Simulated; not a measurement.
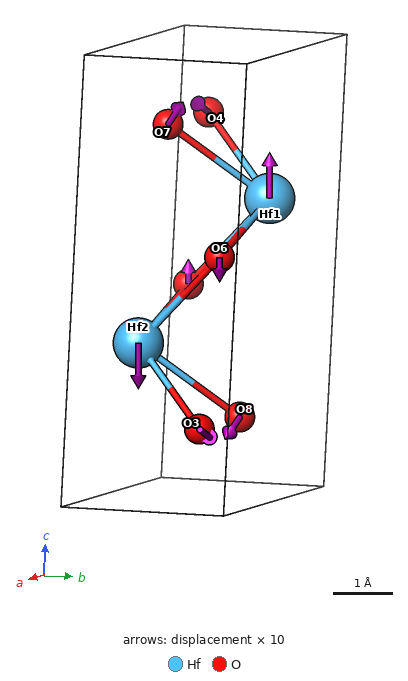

A relaxation of solid HfO3 (a generated structure, set up in P2_1/m) (coarse preliminary run). The starting structure is drawn; purple arrows show the displacements (the part carried along by the change of the cell is left out), 10 times their true length.

The picture is a ball-and-stick view of the cell of the calculation, seen slightly off an axis.

Case: S → O on all its sites, cell and atoms relaxed.

Method: DFT r2SCAN, scalar-relativistic, plane waves, PAW. Settings: plane-wave cutoff 500 eV; k-point mesh 6 × 6 × 4; occupations gaussian; smearing width 0.1 eV; no spin polarisation; cell and atoms relaxed; force threshold 0.05 eV/Å; at most 60 steps.

**Describe the change and its energy.**

The largest moves relative to the cell, 0.081 Å, are those of Hf atoms. Largest moves by element: Hf 0.081 Å, O 0.075 Å. Cell: a 4.309 → 4.026 Å (−6.6 %), b 3.024 → 3.230 Å (+6.8 %), c 7.731 → 7.215 Å (−6.7 %). Volume −6.9 %. Some distances before and after: O–O 1.741 → 1.492 Å, Hf–Hf 3.024 → 3.230 Å, Hf–O 2.284 → 2.179 Å, Hf–O 2.177 → 2.126 Å. Bond angles that change, for instance: Hf–O–Hf 88.0° → 98.9°, Hf–O–Hf 88.5° → 94.8°, Hf–O–Hf 141.1° → 135.0°. The space group stays P2_1/m (No. 11). After 4 accepted moves (5 points after the start) the energy has fallen by 221 meV per atom. Largest force component: 3.5 eV/Å at the start, 0.033 eV/Å at the end. The pressure goes from −11.80 to 0.05 GPa. At 1 point the geometry stayed and the basis and grid were re-selected for the new cell (energy shift of 0.8 meV per atom at most each time).

Limits of the set-up: without a dispersion correction the spacing of layers or molecules that only dispersion holds together is unreliable.

Timing: the r2SCAN cell relaxation behind this (8 atoms in its input) took 3.4 min (wall time) on 2 threads of Intel Xeon at 2.5 GHz (Skylake/Cascade Lake), with a peak memory of 0.79 GiB. Launch command: `dft run input.yaml --threads 2 --pin off --max-ram 5120MiB --backend cpu --events-out ev --progress --plain --runs-dir out`. The host was shared, and the program was a development build.
